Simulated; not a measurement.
System: BaTiO₃, space group P4/mmm (No. 123).

Structure:
```cif
data_structure
_symmetry_space_group_name_H-M 'P 1'
_symmetry_Int_Tables_number 1
_cell_length_a 3.9998
_cell_length_b 3.9998
_cell_length_c 4.0180
_cell_angle_alpha 90.000
_cell_angle_beta 90.000
_cell_angle_gamma 90.000
_cell_volume 64.28
loop_
_atom_site_label
_atom_site_type_symbol
_atom_site_fract_x
_atom_site_fract_y
_atom_site_fract_z
_atom_site_occupancy
Ba1 Ba 0.00000 0.00000 0.00000 1
Ti1 Ti 0.50000 0.50000 0.50000 1
O1 O 0.50000 0.50000 0.00000 1
O2 O 0.50000 0.00000 0.50000 1
O3 O 0.00000 0.50000 0.50000 1
```

Computed with an electronic-structure code: periodic Kohn-Sham DFT of a crystal at fixed atoms, scaled to the stated factor times the given cell; pressure positive in compression. Level: PBE.

- method: frozen-core PAW
- relativity: scalar
- k mesh: 7×7×7
- occupations: Fermi–Dirac
- smearing width: 0.03 eV
- wave cutoff: 420 eV
- PAW set: soft_2

V(given) is 12.86 Å³/atom.

Describe the result: the pressure and largest field gradient Vzz against V/V(given). The V/V(given) takes the values 0.96, 0.99, 1.02, 1.06.

The pressure falls from 9.3 GPa at V/V(given) 0.96 to −7.0 GPa at 1.06, and changes sign near 1.01. The largest field gradient Vzz rises from 2.373 1e21 V/m² at V/V(given) 0.96 to 3.212 1e21 V/m² at 1.06.

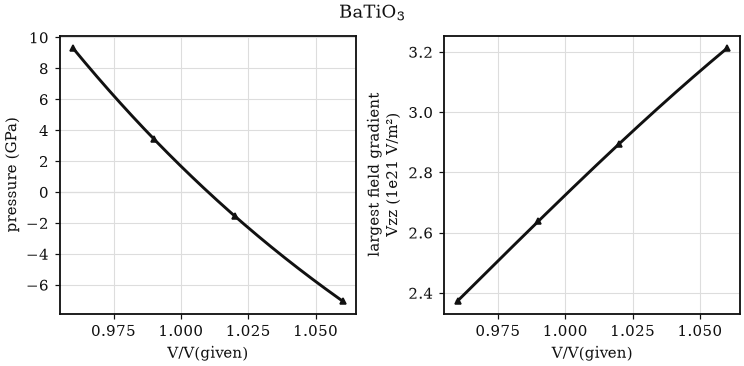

Keep in mind: field gradient without spin-orbit coupling on heavy atoms; no spin-orbit coupling on heavy atoms; the atomic fractions, and in a volume scan the shape, are frozen while scaling, which makes layered, chain and framework solids too stiff.

Run times: 4 timed runs behind this (inputs of 5 atoms) took 3.2 to 3.5 s of wall time each, on 2 threads of Arm Neoverse V2. Launch command: `dft run input.yaml --threads 2 --pin off --max-ram 6144MiB --backend cpu --events-out ev --progress --plain --runs-dir out`. The hosts were shared, so the times are rough. The program was a development build.
